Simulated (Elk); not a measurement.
**A series of single points on Ge**

System: Ge (Cmmm, 1 atom in the cell).
Method: Kohn-Sham DFT of a periodic cell, LDA, APW+lo converged, no spin polarisation (Elk 11.2.3 (patched build)).

The 7 runs differ only in the geometry, by an even scaling of the cell at fixed fractional positions. The structure derives from a Materials Project entry.

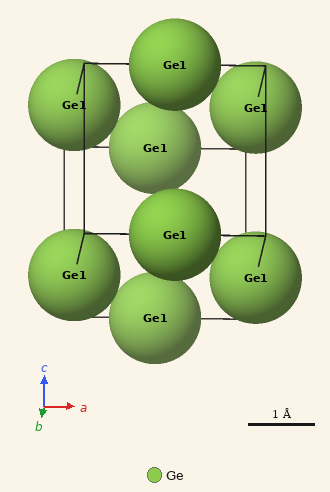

Figure 1. The structure of run 4 (spheres-only view of the cell 2 times as large as that of the calculation, set on its symmetry axes, seen at an oblique angle; atoms are numbered from 1 in the order of the input). An atom can appear more than once, as a periodic image.

**Input file (elk.in) of run 4**
```
tasks
  0

xctype
  3

rgkmax
  10.0

gmaxvr
  20.0

lmaxapw
  10

lmaxo
  10

nrmtscf
  1.5

nxlo
  2

lorbcnd
  .true.

nempty
  8

epspot
  1e-06

epsengy
  1e-05

maxscl
  120

stype
  3

swidth
  0.001837466

tforce
  .true.

sppath
  './'

avec
  2.64022896529 -4.91426302271 0.00000000000
  2.64022896529 4.91426302271 0.00000000000
  0.00000000000 0.00000000000 5.09891761098

atoms
  1
  'Ge.in'
  1
  0.5000000000 0.5000000000 0.0000000000   0.000 0.000 0.000

ngridk
  11 11 10
```

**Species file Ge.in of run 4**
```
 'Ge'                                       : spsymb
 'germanium'                                : spname
  -32.0000                                  : spzn
   132414.6196                              : spmass
  0.353553E-06    2.3900    46.1060    500    : rminsp, rmt, rmaxsp, nrmt
  12                                        : nstsp
   1   0   1   2.00000  T                   : nsp, lsp, ksp, occsp, spcore
   2   0   1   2.00000  T
   2   1   1   2.00000  T
   2   1   2   4.00000  T
   3   0   1   2.00000  T
   3   1   1   2.00000  T
   3   1   2   4.00000  T
   3   2   2   4.00000  F
   3   2   3   6.00000  F
   4   0   1   2.00000  F
   4   1   1   1.00000  F
   4   1   2   1.00000  F
   1                                        : apword
    0.1500   0  F                           : apwe0, apwdm, apwve
   0                                        : nlx
   5                                        : nlorb
   0   2                                    : lorbl, lorbord
    0.1500   0  F                           : lorbe0, lorbdm, lorbve
    0.1500   1  F
   1   2                                    : lorbl, lorbord
    0.1500   0  F                           : lorbe0, lorbdm, lorbve
    0.1500   1  F
   2   2                                    : lorbl, lorbord
    0.1500   0  F                           : lorbe0, lorbdm, lorbve
    0.1500   1  F
   2   2                                    : lorbl, lorbord
    0.1500   0  F                           : lorbe0, lorbdm, lorbve
   -1.0759   0  T
   0   2                                    : lorbl, lorbord
    0.1500   0  F                           : lorbe0, lorbdm, lorbve
   -0.4380   0  T
```

Command:
```bash
OMP_NUM_THREADS=2 elk
```

Lattice vectors (Å) and fractional positions of run 4:
```
   1.397149   -2.600516    0.000000
   1.397149    2.600516    0.000000
   0.000000    0.000000    2.698231
Ge  0.500000  0.500000  0.000000
```

Run 3 differs from it as follows:
```diff
-  2.64022896529 -4.91426302271 0.00000000000
-  2.64022896529 4.91426302271 0.00000000000
-  0.00000000000 0.00000000000 5.09891761098
+  2.62250877382 -4.88128039791 0.00000000000
+  2.62250877382 4.88128039791 0.00000000000
+  0.00000000000 0.00000000000 5.06469565635
```

**Results, with one run withheld**

| run | volume per atom (Å³) | free energy per atom, from the lowest run given (meV) |
| --- | --- | --- |
| 1 | 18.431 | 0.00 |
| 2 | 18.823 | 6.00 |
| 3 | 19.215 | ? |
| 4 | 19.607 | 27.71 |
| 5 | 19.999 | 42.69 |
| 6 | 20.391 | 60.01 |
| 7 | 20.783 | 79.40 |

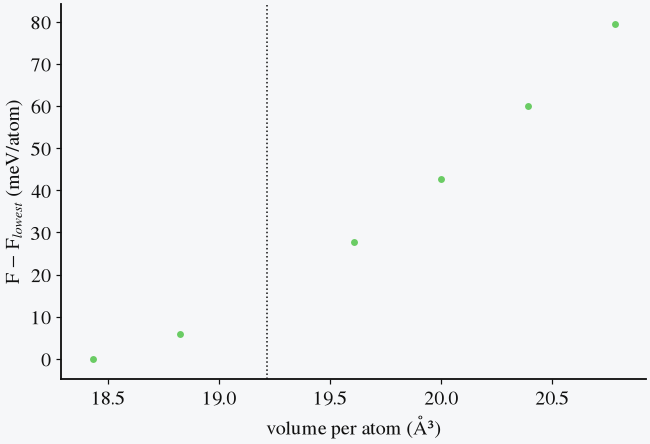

Figure 2. Free energy per atom of the runs given; the dotted line marks run 3.

Estimate the energy of run 3 from the others.

A cubic polynomial in V^(−2/3) (the Birch–Murnaghan form), fitted to the 6 runs given, misses them by under 0.01 meV per atom. With x = V^(−2/3) − 0.13736 Å⁻², it reads F = 28.982 − 7637.7 x + 4.5986e+05 x² + 9.4247e+05 x³ (meV per atom). At run 3 it gives 15.37 meV per atom, and the run itself gives 15.37. The fit has no minimum inside this range.

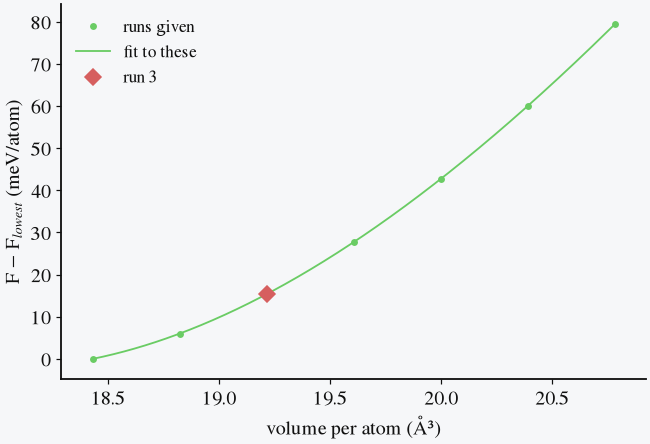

Figure 3. The fit and the withheld run.

**End of the output (run 3)**
```
[...]
 Madelung                    :     -2537.5070481988
 xc potential                :     -101.70160033986
 exchange                    :     -73.910587772513
 correlation                 :     -2.8740710032556
 electron entropic           :    -0.14319323279735E-03
 total energy                :     -2096.1802871537



Charges :
 core                        :    18.00000000
 valence                     :    14.00000000
 interstitial                :    1.567022266
 muffin-tins (core leakage)
  species : 1 (Ge)
   atom 1                    :    30.43297773     (  0.3618672687E-03)
 total in muffin-tins        :    30.43297773
 total calculated charge     :    31.99963937
 total charge                :    32.00000000
 error                       :   0.3606274558E-03

┌──────────────────────────────┐
│ Self-consistent loop stopped │
└──────────────────────────────┘

Warning : core states of species 1 leak from the muffin-tin :   0.3618672687E-03

Wrote STATE.OUT

Forces :
 species :    1 (Ge)
  atom :    1
   Hellmann-Feynman          :     0.00000000    0.00000000    0.00000000
   IBS                       :     0.00000000    0.00000000    0.00000000
   total force               :     0.00000000    0.00000000    0.00000000
   total magnitude           :     0.00000000
```

Warnings of the run: core states of species 1 leak from the muffin-tin.

Timing: 7 timed runs behind this (LDA equation of state) needed 53 to 59 s of wall time each (median 56 s), on 2 threads of Arm Neoverse V2. The hosts were shared with other jobs.
